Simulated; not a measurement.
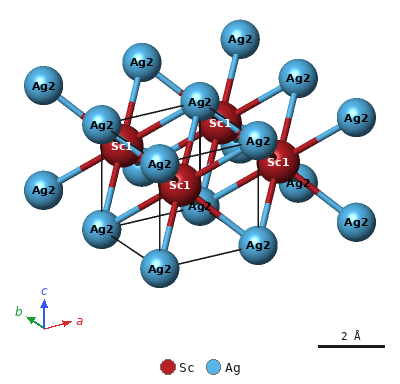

This is the input geometry for a relaxation of solid ScAg (a generated structure, set up in Pm-3m). The picture is a ball-and-stick view of the cell of the calculation, repeated 2 × 2 × 1 with one cell outlined, seen from a free direction.

Case: Au → Ag on all its sites, cell and atoms relaxed.

Computed with an electronic-structure code, DFT PBE, scalar-relativistic, plane waves, PAW.

The input:
```yaml
crystal:
  lattice:
    - [3.4751530887, 0.0, 0.0]
    - [0.0, 3.4751530887, 0.0]
    - [0.0, 0.0, 3.4751530887]
  atoms:
    - { symbol: Sc, position: [0.5, 0.5, 0.5] }
    - { symbol: Ag, position: [0.0, 0.0, 0.0] }
basis:
  ecutwfc: 420
kpoints:
  mp_grid: { grid: [12, 12, 12] }
hamiltonian:
  xc: pbe
scf:
  occupations: { method: gaussian, width: 0.1 }
output:
  forces: true
  stress: true
  eigenvalues: true
relax:
  adjacent_minimum: "off"
  f_tol: 0.01
  max_steps: 60
  cell: { stress_tol: 0.1 }
```

Where does the relaxation end?

Answer. No atom moves by more than 0.005 Å relative to the cell. The volume changes by −3.3 %, with a = b = c 3.475 → 3.437 Å (−1.1 %). Some distances before and after: Sc1–Ag2 3.010 → 2.977 Å. The space group stays Pm-3m (No. 221). Over 3 accepted moves (4 points after the start) the energy falls by 11.0 meV per cell of the calculation. All forces vanish by symmetry, so only the cell relaxes. Pressure: −2.50 GPa at the start and 0.00 GPa at the end. The SCF was repeated once at an unchanged geometry on a basis and grid sized afresh for the cell, which shifted the energy by 0.4 meV per cell of the calculation at most.

The end point in the same view:

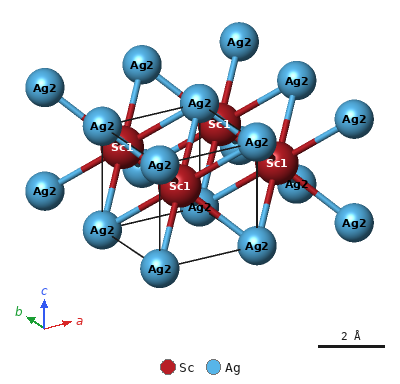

Run time: the PBE cell relaxation behind this (2 atoms in its input) took 19 s of wall time on one thread (processor not recorded). The program was a development build.
